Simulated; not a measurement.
```cif
data_structure
_symmetry_space_group_name_H-M 'P 1'
_symmetry_Int_Tables_number 1
_cell_length_a 3.8657
_cell_length_b 3.8657
_cell_length_c 3.8657
_cell_angle_alpha 90.000
_cell_angle_beta 90.000
_cell_angle_gamma 90.000
_cell_volume 57.77
loop_
_atom_site_label
_atom_site_type_symbol
_atom_site_fract_x
_atom_site_fract_y
_atom_site_fract_z
_atom_site_occupancy
Th1 Th 0.00000 0.00000 0.00000 1
Te1 Te 0.50000 0.50000 0.50000 1
```

Space group Pm-3m.

The calculation used DFT, PAW plane waves, r2SCAN.

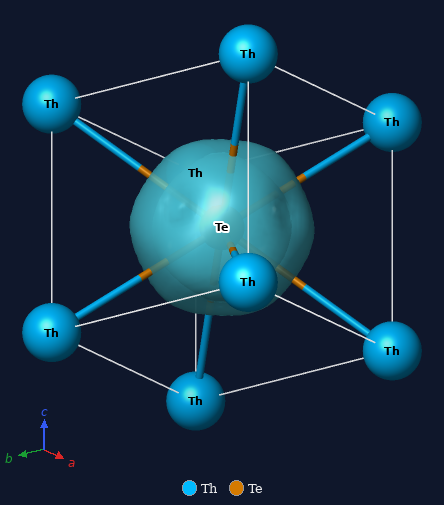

ThTe. Isosurface of the electron localisation function at 0.6 (cyan), seen at an oblique angle. Core shells are left out. Sticks mark near contacts.

In a PAW calculation such maps are meaningful between the atoms, not at the nuclei.

### Identify the bonds, lone pairs and shells in this picture.

The surface consists of one region wrapped around Te (its valence shell), counted in one cell of 2 atoms. Regions shared between cells count once.

Values along the shortest contacts:
Th–Te (3.35 Å): the ELF peaks at about 0.65 in the valence shell of Te, 1.3 Å from its nucleus, and drops to about 0.15 between the two atoms.

Cost: the run behind this (2 atoms in its input) took 10 s of wall time on one thread (processor not recorded). The program was a development build.
